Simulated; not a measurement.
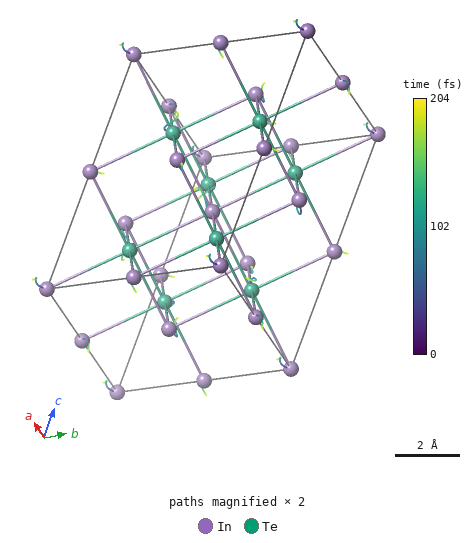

Molecular dynamics of a 16-atom cell of InTe (set up in Fm-3m), 204 fs long. Lines trace each atom's path, coloured by time; spheres stand at the starting positions. The excursions are magnified 2 times. Seen from a free direction in the reduced simulation cell.

These are results of DFT PBE, scalar-relativistic, plane waves, PAW, not measurements. Run with plane-wave cutoff 420 eV; k-point mesh 2 × 2 × 2; Fermi-Dirac smearing 0.0689 eV; volume 1.02 times that of the reference cell; constant energy (NVE); velocities drawn for 800 K; time step 12 fs.

> Describe the motion.

Root-mean-square distances from the starting positions over the second half, with the common drift of all atoms taken out: In 0.26 Å, Te 0.23 Å. That is small against the typical shortest distance between atoms in the first frame, about 2.9 Å: the atoms vibrate about their sites and the arrangement holds. The time step of 12 fs is long for the fastest vibrations here (lightest element indium).

Cost: 100 s on 4 threads of Arm Neoverse V2 (shared host), peak memory 1.4 GiB.
